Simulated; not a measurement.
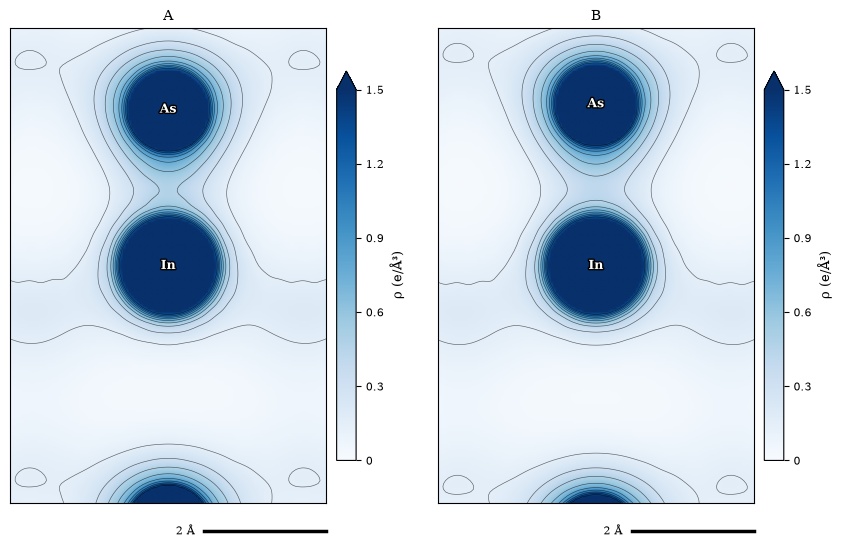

InAs. The valence pseudo-density of two cells that differ in size and shape, on the (100) plane of each (indices in the axes of the calculation cell), at one length scale and on one colour scale: B has 30.5 Å³ an atom and A 29.4.

Space group P6₃mc; a point of a scan over the structure, not its minimum; a cell that goes back to a database of computed crystals (as listed there, or changed since), not necessarily the ambient phase; PAW files of the earlier set (soft_1).

These are results of DFT PBE, scalar-relativistic, plane waves, PAW, not measurements.

In a PAW calculation such maps are meaningful between the atoms, not at the nuclei.

The larger cell:

```
In As
1.0
     4.46710    0.00000    0.00000
    -2.23355    3.86862    0.00000
     0.00000    0.00000    7.05350
In As
2 2
Direct
  0.66667 0.33333 0.50049
  0.33333 0.66667 0.00049
  0.66667 0.33333 0.87501
  0.33333 0.66667 0.37501
```

The smaller cell: a = 4.467 Å, b = 4.467 Å, c = 6.814 Å, α = 90.00°, β = 90.00°, γ = 120.00°.

### What changes from the larger cell to the smaller?

From the larger cell to the smaller, the shortest In–As contact goes from 2.64 to 2.55 Å, and the density at its midpoint from 0.41 to 0.47 e/Å³; the pressure goes from −1.2 to 0.8 GPa.

Time and hardware: two timed runs behind this (PBE single point; inputs of 4 atoms) took 36 s of wall time each, on 2 threads of Arm Neoverse N1. Launch command: `dft run input.yaml --threads 2 --pin off --max-ram 4096MiB --backend cpu --events-out ev --progress --plain --runs-dir out`. The hosts were shared with other jobs. The program was a development build.
